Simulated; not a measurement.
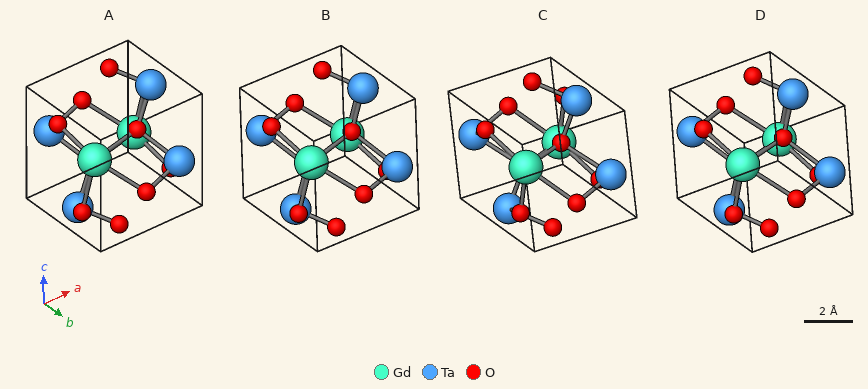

4 geometries from one relaxation of solid GdTaO4 (built on the GdTaO4-type type) (coarse preliminary run), in shuffled order. A ball-and-stick model of the cell of the calculation, seen from a free direction.

Method: DFT PBE+U, scalar-relativistic, plane waves, PAW. (plane-wave cutoff 420 eV; k-point mesh 4 × 4 × 4; occupations gaussian; smearing width 0.05 eV; U Gd 6.0 eV; collinear spin; cell relaxed at fixed volume; force threshold 0.04 eV/Å; at most 40 steps)

**Order the frames from highest to lowest energy.**

C, D, B, A. They are steps 0, 1, 2, 11, at +433 meV per atom, +71.3 meV per atom, +30.1 meV per atom relative to the last. The largest moves relative to the cell, 0.22 Å, are those of O atoms. Gd and Ta stay in place. The drawn cell changes at constant volume: a 5.185 → 5.179 Å (−0.1 %), b 5.524 → 5.533 Å (+0.1 %), c 5.374 → 5.371 Å (0.0 %), β 96.7° → 83.4°. Some distances before and after: Gd–Ta 3.966 → 3.532 Å, Gd–Ta 3.533 → 3.961 Å, Gd–O 2.039 → 2.365 Å, O–Ta 2.509 → 2.222 Å. Among the angles between lasting bonds that change: O–Ta–O 111.7° → 101.4°, O–Ta–O 72.4° → 82.1°, Gd–O–Gd 117.1° → 108.0°. The space group stays P2/c (No. 13). After 9 accepted moves (11 points after the start) the energy has fallen by 433 meV per atom. Largest force component: 5.5 eV/Å at the start, 0.0075 eV/Å at the end. The pressure goes from 4.94 to 2.73 GPa. At 2 points the geometry stayed and the basis and grid were re-selected for the new cell (energy shift of 9.9 meV per atom at most each time). Cost: 2.7 min on 4 threads of Arm Neoverse V2, on a shared host, peak memory 1.1 GiB.
